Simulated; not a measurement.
**Ni (slab): density, localisation and related maps**

The calculation's input:

```
crystal:
  lattice:
    - [2.4488173384, 0.0, 0.0]
    - [0.0, 3.4631506917, 0.0]
    - [0.0, 0.0, 24.7952693535]
  atoms:
    - { symbol: Ni, position: [0.5, 0.5, 0.3024770529], spin: 0.73 }
    - { symbol: Ni, position: [0.0, 0.0, 0.3518577897], spin: 0.73 }
    - { symbol: Ni, position: [0.5, 0.5, 0.4012385265], spin: 0.73 }
    - { symbol: Ni, position: [0.0, 0.0, 0.4506192632], spin: 0.73 }
    - { symbol: Ni, position: [0.5, 0.5, 0.5], spin: 0.73 }
    - { symbol: Ni, position: [0.0, 0.0, 0.5493807368], spin: 0.73 }
    - { symbol: Ni, position: [0.5, 0.5, 0.5987614735], spin: 0.73 }
    - { symbol: Ni, position: [0.0, 0.0, 0.6481422103], spin: 0.73 }
    - { symbol: Ni, position: [0.5, 0.5, 0.6975229471], spin: 0.73 }
basis:
  ecutwfc: 420
kpoints:
  mp_grid: { grid: [14, 10, 1] }
hamiltonian:
  xc: pbesol
scf:
  occupations: { method: gaussian, width: 0.1 }
output:
  forces: true
  stress: true
  eigenvalues: true
  populations: true
  write_density: true
  write_potential: true
  elf: true
  volumetric_format: npy
magnetization:
  spin_polarized: true
efield:
  axis: 3
  dipole_correction: true
  ramp_width: 0.04
```

Run with:

```sh
dft run input.yaml --threads 2 --pin off --max-ram 5120MiB --backend cpu --events-out ev --progress --plain --runs-dir out
```

Not relaxed (largest force 0.7 eV/Å); spin-polarised.

Theory: DFT PBEsol, scalar-relativistic, plane waves, PAW.

In a PAW calculation such maps are meaningful between the atoms, not at the nuclei.

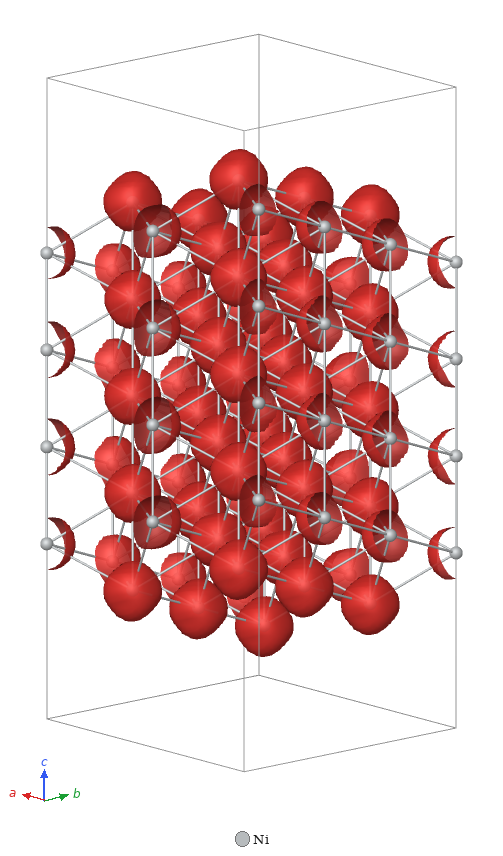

Figure 1. Isosurface of the magnetisation density (up minus down) at +0.1 e/Å³ (red), seen at an oblique angle. Sticks mark near contacts.

### Which atoms carry the moments, and with what signs?

The largest spin moments sit on Ni: +0.7 μB (×9) in one cell of 9 atoms: parallel main moments (a ferromagnetic arrangement) in this solution. The cell of the calculation (9 atoms) carries 5.9 μB of net spin moment.

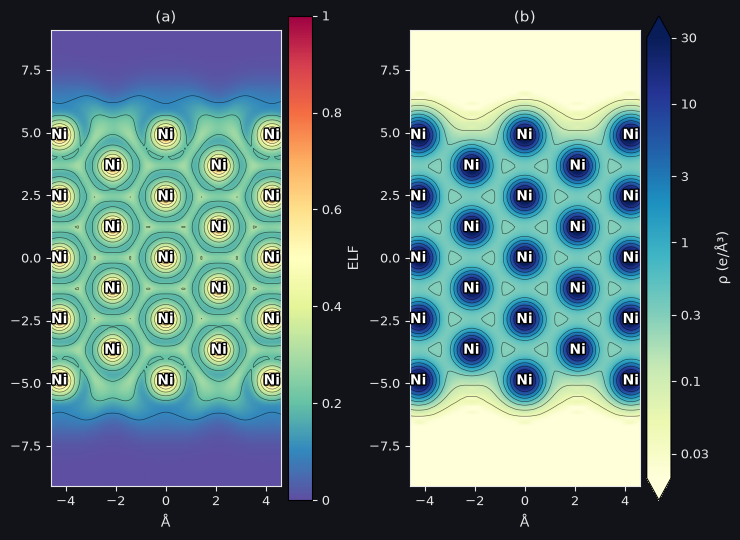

Figure 2. (a) electron localisation function; (b) valence pseudo-density on the (11̄0) plane of the calculation cell, a cut from vacuum to vacuum.

### Read the bonding off the picture.

Atoms in the plane: Ni.
Ni–Ni (2.45 Å): the density is about 0.35 e/Å³ at the midpoint; the ELF is about 0.25 at the midpoint; no localised pair shows between them.
The density dies away to nearly zero in the vacuum.
The features right at Ni lie inside the PAW spheres, where the map follows smoothed inner orbitals and isn't to be read closely.

### Does the calculation give a band gap?

It is metallic or semimetallic at this level of theory: no gap opens.

Run time: the PBEsol single point behind this (9 atoms in its input) took 4.5 min of wall time on 2 threads of Arm Neoverse V2, with a peak memory of 1.5 GiB. The host was shared, and the program was a development build.
